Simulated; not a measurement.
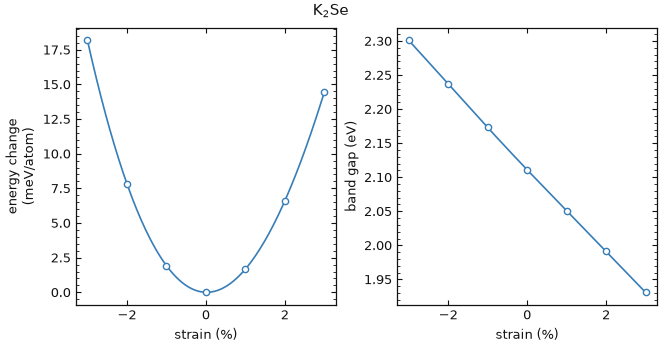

The plot gives the computed energy change and band gap against strain for K₂Se, space group Fm-3m (No. 225).

Cell as given: a = 5.381 Å, b = 5.381 Å, c = 7.610 Å, α = 90.00°, β = 90.00°, γ = 90.00°; 6 atoms.

Method: energy, stress and cell of a relaxed crystal along a series of strains, atoms and what the cell freedom names relaxed within the symmetry; plane waves with PAW datasets, Γ-centred k mesh; energies extrapolated to zero smearing. Level: PBEsol, no spin polarisation.

- wave cutoff: 420 eV
- k mesh: 6×6×4
- occupations: Gaussian
- smearing width: 0.02 eV
- strain kind: isotropic
- cell freedom: cell held, all vectors scaled

Tabulate the plotted points.

```
strain (%)  energy change (meV/atom)  band gap (eV)
        -3                     18.18          2.301
        -2                      7.84          2.237
        -1                      1.93          2.173
         0                      0.00          2.111
         1                      1.67          2.051
         2                      6.59          1.991
         3                     14.43          1.931
```

Time and hardware: 7 timed runs behind this (PBEsol single point; inputs of 6 atoms) took 15 to 20 s of wall time each (median 16 s), on one thread (processor not recorded). Launch command: `dft run input.yaml --threads 1 --pin off --max-ram 1331MiB --backend cpu --events-out ev --progress --plain --runs-dir out`. The program was a development build.
